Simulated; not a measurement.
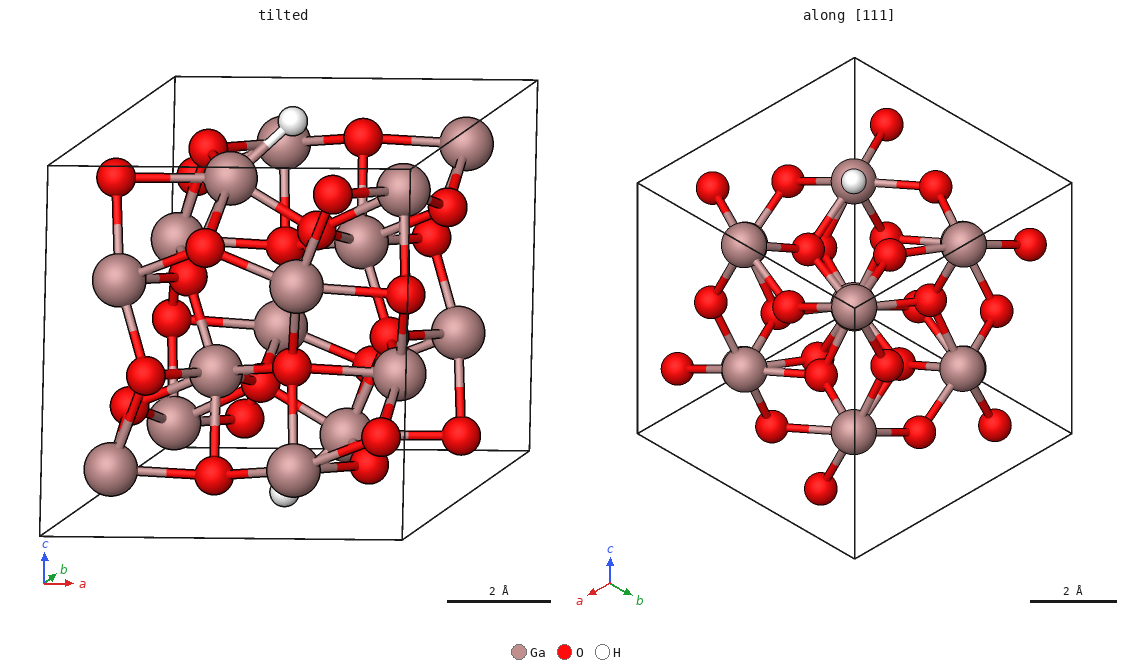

An orthographic ball-and-stick view of the structure, slightly off an axis and along [111]. The parallelepiped is the simulation cell. Cell: a = 7.398 Å, b = 7.398 Å, c = 7.398 Å, α = 86.26°, β = 86.26°, γ = 86.26°.

State composition, symmetry and coordination.

- Formula: Ga$_{16}$HO$_{24}$.
- The structure has R-3 (No. 148) symmetry and a rhombohedral (trigonal R) lattice.
- Content of the cell: 16 Ga, 1 H, 24 O (Z = 1).
- O is linked to four Ga at about 1.9 to 2.3 Å. H bonds to two Ga in a linear arrangement at about 1.7 Å.
- Taking every contact within bonding distance, one finds Ga 6 to 7 (mean 6.1).
- The bonds build a three-dimensional framework.

The structure was taken from a structure listed in the Materials Project, repeated into a supercell with a point defect put in. The atoms were relaxed in a fixed cell with the program, DFT PBE, scalar-relativistic, plane waves, PAW.

Run time: the PBE relaxation behind this (41 atoms in its input) took 79 s of wall time on 4 threads of Intel Xeon Platinum 8488C (Sapphire Rapids), with a peak memory of 1.8 GiB. The host was shared, and the program was a development build.
